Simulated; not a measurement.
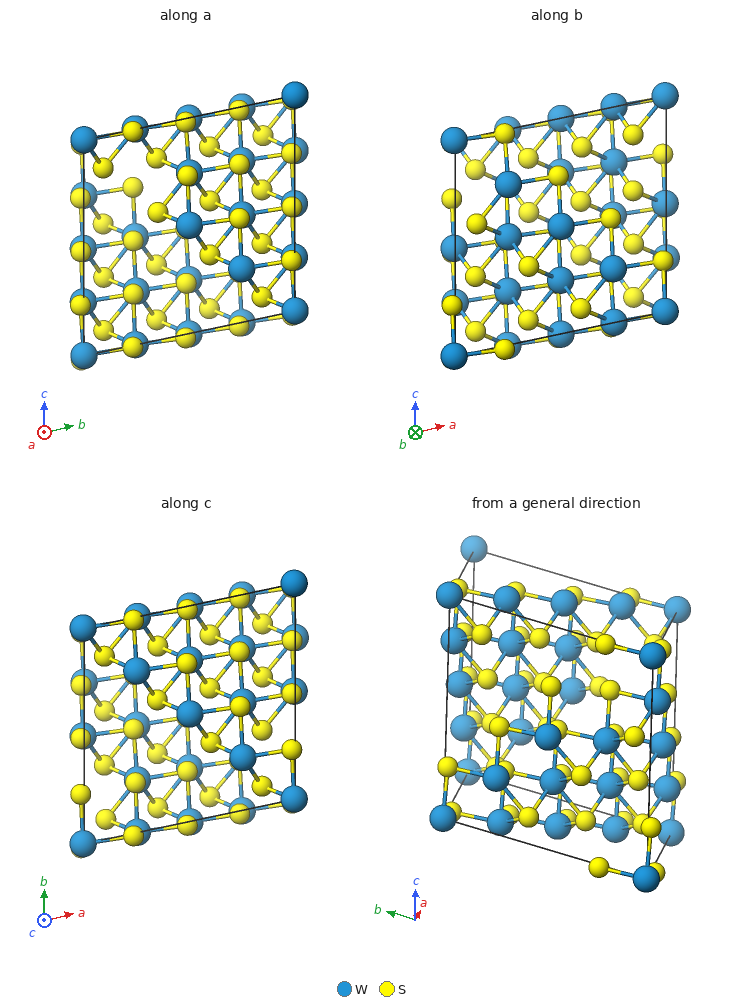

The crystal in a ball-and-stick representation, seen along the a axis, along the b axis, along the c axis and from a general direction. The parallelepiped is the simulation cell.

Lattice parameters: a = 10.49 Å, b = 10.49 Å, c = 10.49 Å, α = 74.85°, β = 74.85°, γ = 74.85°.

The composition is W15S32.

Identify the Bravais lattice.

Rhombohedral (trigonal R) lattice; the crystal system is trigonal.

Describe the coordination of W.

Each W has six S in a trigonal prismatic arrangement at about 2.4 Å. Some metal-metal contacts may not be counted.

Describe the bonded network.

The contacts within bonding distance build W15S32 layers parallel to (111).

The structure comes from a structure listed in the Materials Project, repeated into a supercell with a point defect put in. The atoms were relaxed in a fixed cell with DFT PBE, scalar-relativistic, plane waves, PAW.

Timing: the PBE relaxation behind this (47 atoms in its input) took 97 s of wall time on 4 threads of Intel Xeon Platinum 8488C (Sapphire Rapids), with a peak memory of 5.1 GiB. The host was shared with other jobs. The program was a development build.
